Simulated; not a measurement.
# Hf2Si: what the fields show

Input file:

```
crystal:
  lattice:
    - [-3.2753520576, 3.2753520576, 2.5828232618]
    - [3.2753520576, -3.2753520576, 2.5828232618]
    - [3.2753520576, 3.2753520576, -2.5828232618]
  atoms:
    - { symbol: Hf, position: [0.34351362, 0.15648638, 0.5] }
    - { symbol: Hf, position: [0.84351362, 0.34351362, 0.18702724] }
    - { symbol: Hf, position: [0.65648638, 0.84351362, 0.5] }
    - { symbol: Hf, position: [0.15648638, 0.65648638, 0.81297276] }
    - { symbol: Si, position: [0.25, 0.25, 0.0] }
    - { symbol: Si, position: [0.75, 0.75, 0.0] }
basis:
  ecutwfc: 420
kpoints:
  mp_grid: { grid: [10, 10, 10] }
hamiltonian:
  xc: pbe
scf:
  occupations: { method: gaussian, width: 0.1 }
output:
  forces: true
  stress: true
  eigenvalues: true
  write_density: true
  write_potential: true
  elf: true
  volumetric_format: npy
relax:
  adjacent_minimum: "off"
  f_tol: 0.005
  max_steps: 80
  cell: { stress_tol: 0.05 }
```

Launched as:

```sh
dft run input.yaml --threads 4 --pin off --max-ram 9216MiB --backend cpu --events-out ev --progress --plain --runs-dir out
```

Below, planes, directions and counts refer to the conventional cell (a = 6.58 Å, b = 6.58 Å, c = 5.19 Å, α = 90.00°, β = 90.00°, γ = 90.00°).

The fields are those of the run's last geometry, not of the input's.

Space group I4/mcm; a structure from a database of computed crystals, not necessarily the ambient phase.

All numbers below come from an electronic-structure code, DFT PBE, scalar-relativistic, plane waves, PAW.

Core electrons are frozen (PAW), and the valence fields are smoothed inside the atomic spheres.

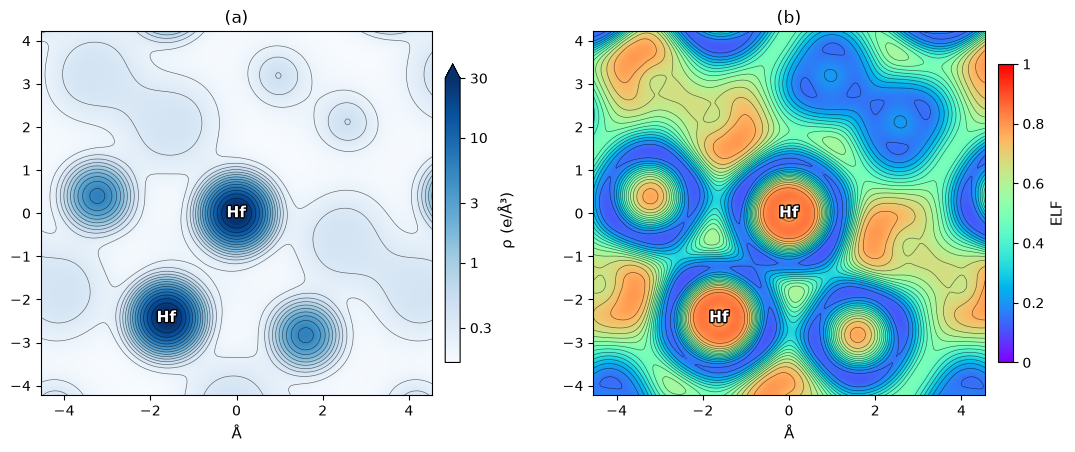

Figure 1. (a) valence pseudo-density; (b) ELF on the (111) plane of the conventional cell.

Q: Describe what can be read from this map.

A: The section cuts through Hf sites. Atoms just off the plane (Hf, 0.6 Å away and Si, 0.9 Å away) can leave unmarked features too. Hf–Hf (2.92 Å): the density is about 0.22 e/Å³ at the midpoint; the ELF is about 0.15 at the midpoint (no shared electron pair shows on this line). Between the atoms the lowest density in this plane is 0.16 e/Å³. The features right at Hf lie inside the PAW spheres, where the map follows smoothed inner orbitals and isn't to be read closely.

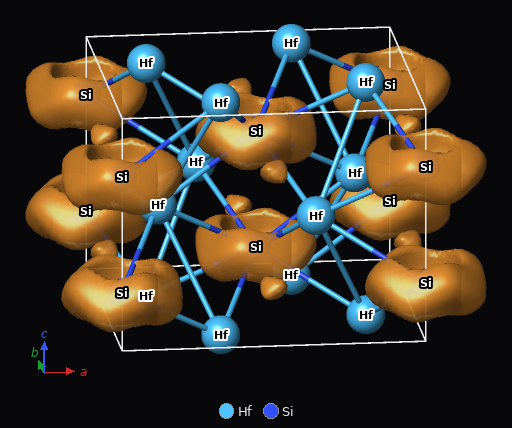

Figure 2. Isosurface of the ELF at 0.7 (orange), seen at an oblique angle. Core shells and regions of very low density are left out. Sticks mark near contacts.

Q: Identify the bonds, lone pairs and shells in this picture.

A: The ELF exceeds this value in four regions wrapped around Si (the valence shell of each) and four pockets between the atoms, centred on no nucleus (multi-centre or interstitial), counted in one cell of 12 atoms. Regions shared between cells count once.


Hf–Si (2.80 Å): the ELF peaks at about 0.70 in the valence shell of Si, 0.9 Å from its nucleus, and is about 0.30 at the midpoint.

Q: Does the calculation make it a metal, or give it a gap?

A: It has no gap at the Fermi level at this level of theory.

The PBE cell relaxation behind this (6 atoms in its input) needed 61 s of wall time on 4 threads of Arm Neoverse V2, with a peak memory of 0.83 GiB. The host was shared with other jobs. The program was a development build.
